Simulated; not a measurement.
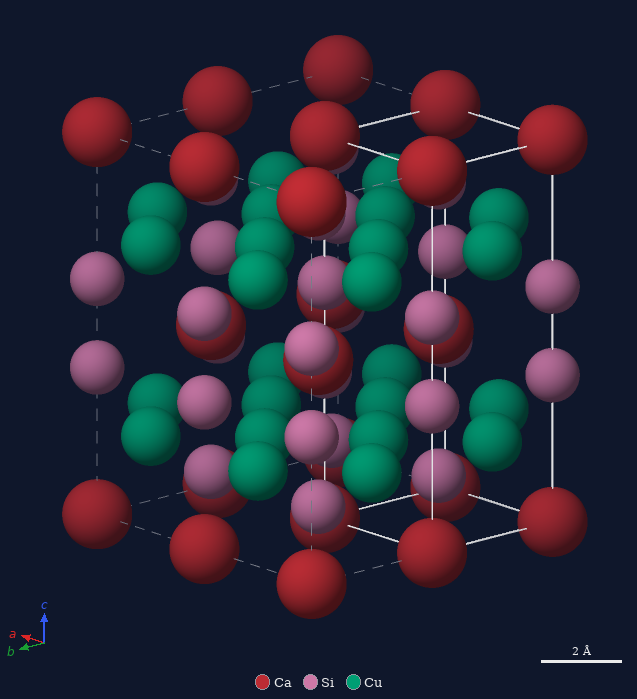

Shown here is a spheres-only view of the crystal, taken from a general direction. Solid lines give the conventional unit cell, repeated here 2×2×1 times.

- It has the composition CaCu$_{2}$Si$_{2}$.
- Its lattice is body-centred tetragonal, its space group I4/mmm (No. 139).
- It belongs to the family called ThCr₂Si₂ type.
- With Z = 2, the cell contains 2 Ca, 4 Cu, 4 Si.
- About every Ca there are eight Si and eight Cu (about 3.1 Å to Si, 3.2 Å to Cu). Around each Si lie four Cu, four Ca and one Si (about 2.4 Å to Cu, 3.1 Å to Ca, 2.3 Å to Si). Some metal-metal contacts may not be counted.

The structure was taken from a structure as deposited in the Crystallography Open Database. Earlier steps of the study may have refined or changed the cell and positions. A calculation with the program used it as input.

Time and hardware: the run behind this (5 atoms in its input) took 67 s on 2 threads (processor not recorded). The program was a development build.
